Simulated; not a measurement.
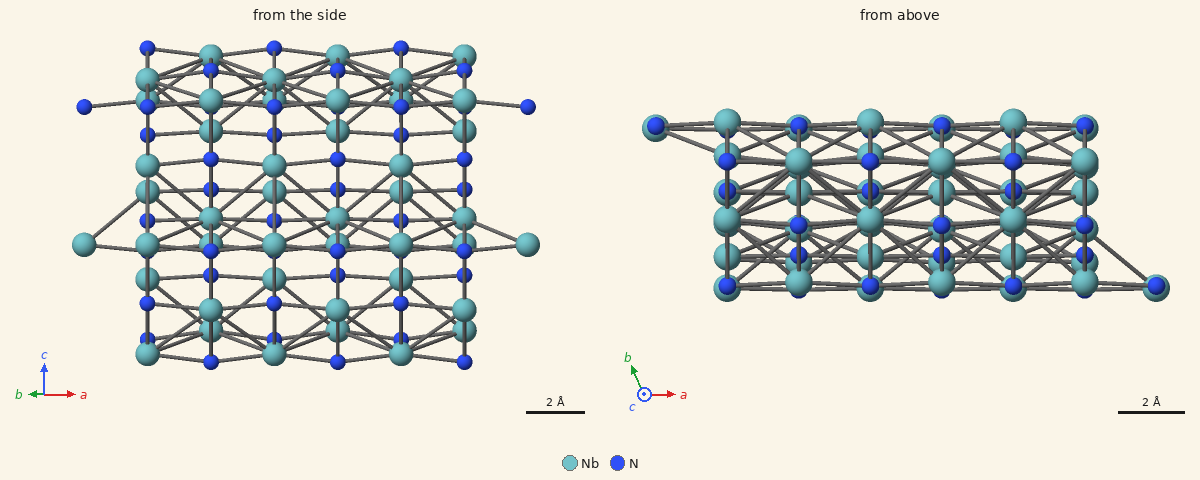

A ball-and-stick picture of a periodic slab, seen from the side and from above. The surface normal points up in side views; the vacuum is left out. 3×1 cells are drawn in the plane, with atoms at the edges repeated.

The cell holds 12 Nb, 12 N. The slab was cut from bulk NbN (Fm-3m).

Q: What do the upper and lower surfaces expose?

A: The top face ends in N and Nb, the bottom face in N and Nb. The two faces are alike.

Q: Read the thickness off the scale bar.

A: About 11 Å from the lowest to the highest atom.

Q: Count the planes and say what each contains, starting at the top.

A: Twelve planes: NbN / NbN / NbN / NbN / NbN / NbN / NbN / NbN / NbN / NbN / NbN / NbN.

Q: Which lattice plane is parallel to the surface?

A: (2 1 0).

Electronic-structure method: DFT PBEsol, scalar-relativistic, plane waves, PAW. Parameters: cutoff 420 eV, the zone sampled with 9×7×1 points, Gaussian smearing of 0.1 eV, no spin polarisation.

Q: What work functions does the calculation give?

A: 3.52 eV on both faces.

Provenance: a structure based on an entry of the Crystallography Open Database, from which, or from its relaxed cell, a slab was cut. The atoms were relaxed in a fixed cell with the program, DFT PBEsol, scalar-relativistic, plane waves, PAW.

The PBEsol relaxation behind this (24 atoms in its input) took 11 min (wall time) on 2 threads of AMD EPYC 9R45 (Zen 5), with a peak memory of 2.3 GiB. Command: `dft run input.yaml --threads 2 --pin off --max-ram 5120MiB --backend cpu --events-out ev --progress --plain --runs-dir out`. The host was shared with other jobs. The program was a development build.
